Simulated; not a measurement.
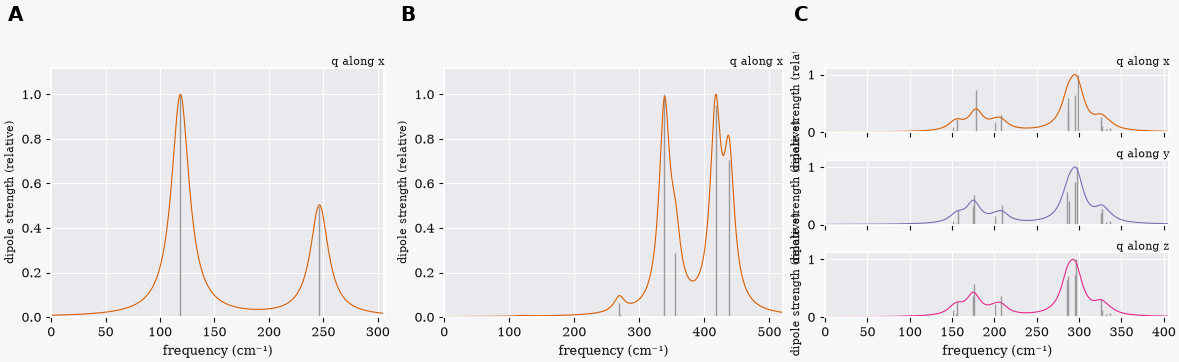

Each panel shows the polar optical modes, transverse and longitudinal, approaching the zone centre along x for one of these solids: AlGa₃P₄, P-43m (No. 215), 20.9 Å³/atom; CdS, Fm-3m (No. 225), 20.7 Å³/atom; Pd₃PtS₈, P-1 (No. 2), 23.1 Å³/atom.

How it was computed, with an electronic-structure code: optical phonons of an insulator on the approach to the zone centre along x, y and z with the field of polar modes, imaginary frequencies are negative; plane waves with PAW datasets. Level: PBE, no spin polarisation.

Which panel belongs to which solid?

A is CdS (strongest line at 118.7, highest clear line at 246.4 cm⁻¹); B is AlGa₃P₄ (strongest line at 338.8, highest clear line at 438.1 cm⁻¹); C is Pd₃PtS₈ (strongest line at 298.6, highest clear line at 336.2 cm⁻¹).

For AlGa₃P₄, limits of the calculation: response not fully shown to be converged on the k mesh.

For CdS, limits of the calculation: a crossing between the sampled k points may be missed; response not fully shown to be converged on the k mesh.

For Pd₃PtS₈, limits of the calculation: response not fully shown to be converged on the k mesh.

Time and hardware: 3 timed runs behind this (PBE phonon) took 3.1 to 47 min of wall time each, on 1 to 4 threads of Arm Neoverse V2 or Intel Xeon at 2.5 GHz (Skylake/Cascade Lake). The hosts were shared, and the program was a development build.
